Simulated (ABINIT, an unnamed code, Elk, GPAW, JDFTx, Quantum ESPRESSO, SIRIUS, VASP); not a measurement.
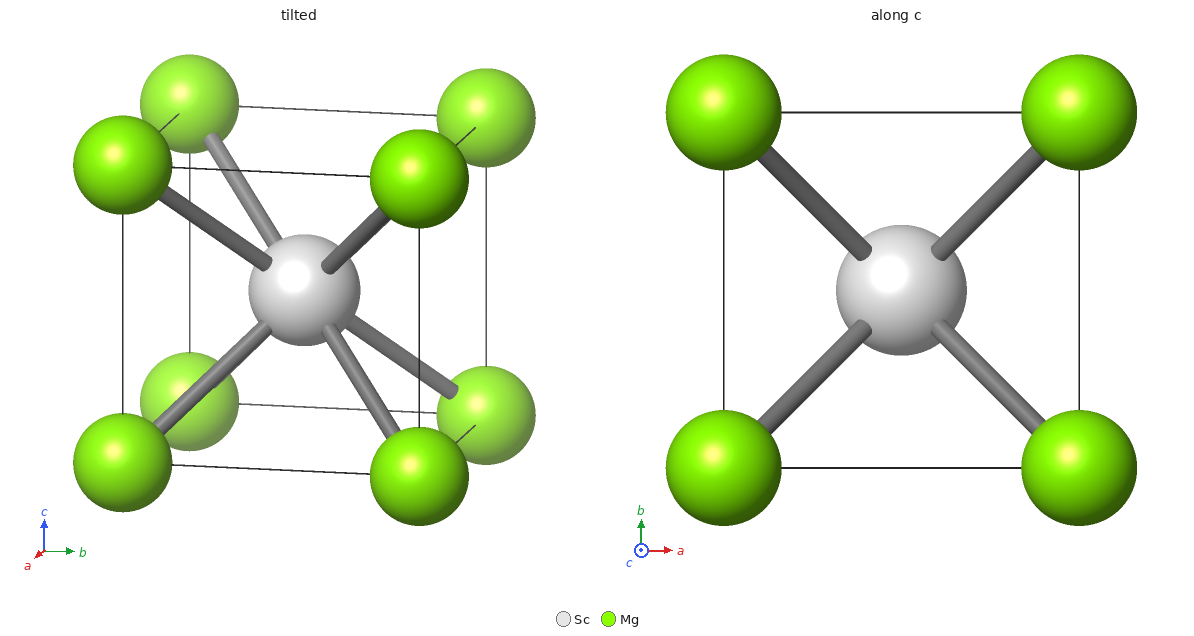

MgSc, caesium chloride (CsCl, B2) type, space group Pm-3m (No. 221), a = 3.596 Å, b = 3.596 Å, c = 3.596 Å, α = 90.00°, β = 90.00°, γ = 90.00° (23.26 Å³/atom). Ball-and-stick representation of a periodic structure, projected slightly off an axis and along the c axis. The lines enclose the conventional unit cell; boundary atoms appear with their images. The cell is a structure listed in the Materials Project. It needn't be the stable form of this composition.

The cell was scaled uniformly, at fixed shape and fractional positions, in eight programs or potential sets. Alike in all runs: functional PBE; k mesh 7 × 7 × 7 on the run's cell of 2 atoms; occupations fermi-dirac, width 0.05 eV; no spin polarisation; no spin-orbit coupling.

Energies from JDFTx (PseudoDojo 0.5 standard):

| volume (Å³/atom) | E − E(lowest point) (meV/atom) |
| --- | --- |
| 21.864 | 14.57 |
| 22.329 | 6.32 |
| 22.794 | 1.57 |
| 23.259 | 0.00 |
| 23.724 | 1.29 |
| 24.189 | 5.20 |
| 24.655 | 11.50 |

### Fit a third-order Birch-Murnaghan equation of state to these points.

V0 = 23.27 Å³/atom (a0 = 3.597 Å), B0 = 49.4 GPa and B0′ = 3.8. V0 lies 0.1 % above the volume of the cell as given.

The same fit in all programs:

| program | V0 (Å³/atom) | a0 (Å) | B0 (GPa) | B0′ |
| --- | --- | --- | --- | --- |
| JDFTx (PseudoDojo 0.5 standard) | 23.27 | 3.597 | 49.4 | 3.8 |
| Quantum ESPRESSO (SSSP 1.3 efficiency) | 23.25 | 3.596 | 49.8 | 3.8 |
| Elk (all-electron) | 23.25 | 3.596 | 49.5 | 3.8 |
| SIRIUS (PseudoDojo 0.4.1 standard) | 23.28 | 3.597 | 49.4 | 3.8 |
| VASP (PBE potentials, release 64 Sc_sv, Mg) | ? | ? | ? | ? |
| ABINIT (JTH PAW PBE v2.0) | 23.27 | 3.597 | 49.4 | 3.6 |
| unnamed-code LAPW (all-electron) | 23.25 | 3.596 | 49.5 | 3.7 |
| GPAW (PAW data 1.2.1) | 23.21 | 3.594 | 49.6 | 3.8 |

### Estimate the row of VASP (PBE potentials, release 64 Sc_sv, Mg).

V0 = 23.26 Å³/atom, a0 = 3.597 Å, B0 = 49.7 GPa and B0′ = 3.8. The other rows span 23.21 to 23.28 Å³/atom and 49.4 to 49.8 GPa.

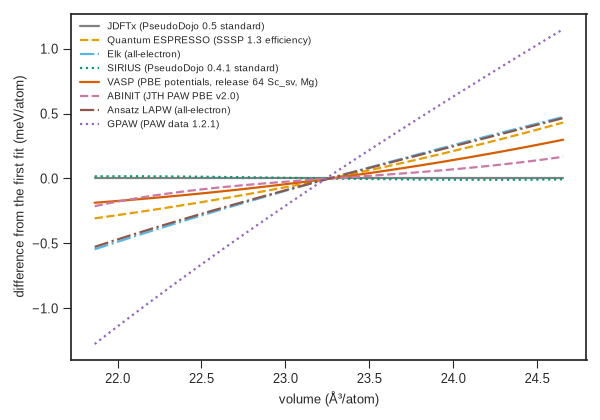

Each fitted curve, counted from its own minimum, less that of JDFTx (PseudoDojo 0.5 standard). With one functional throughout, the spread comes from potentials, basis sets and numerical settings; B0′ is uncertain by a few tenths over so narrow a range.

Wall-clock times with 2 atoms in the input: PBE equation of state in the unnamed code, 12 s on one thread. The hosts were shared, and the unnamed code was a development build. The version of Quantum ESPRESSO was 7.5.
